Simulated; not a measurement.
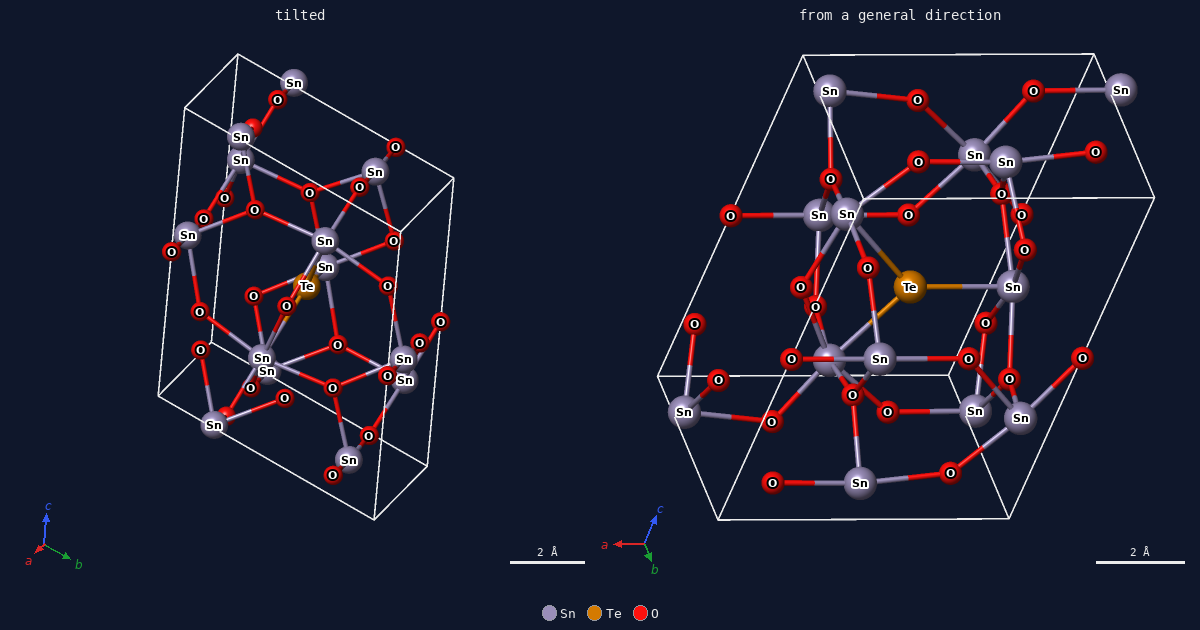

Structure drawing (ball-and-stick), viewed slightly off an axis and from a general direction. Lines trace the edges of the supercell. The host is SnO2, in a cell of 24 sites, and the cell is neutral.

Question: What imperfection does the supercell contain?

Answer: Tellurium on an oxygen site (a substitutional impurity). It is bonded to three Sn at about 2.4 to 2.5 Å. Some metal-metal contacts may not be counted.

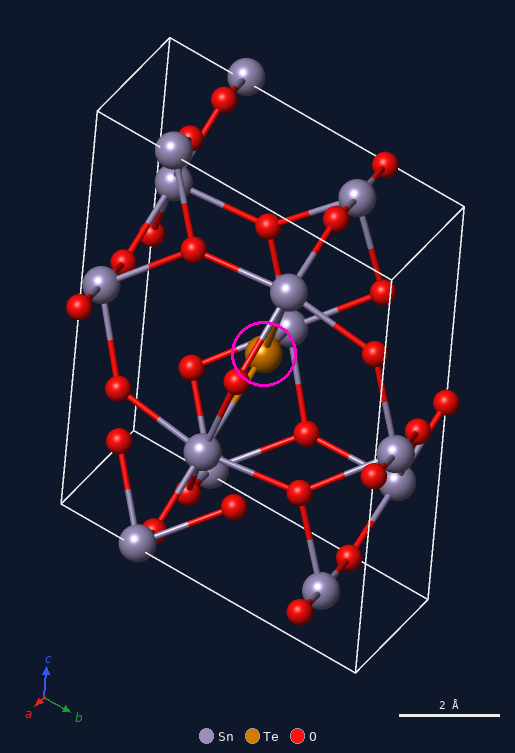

The same cell with a ring at the defect's site.

The atoms were relaxed in the host's cell with DFT PBE, scalar-relativistic, plane waves, PAW.

Cost: the PBE relaxation behind this (24 atoms in its input) took 65 s (wall time) on 8 threads of Arm Neoverse V2, with a peak memory of 1.7 GiB. The machine was shared, and the program was a development build.
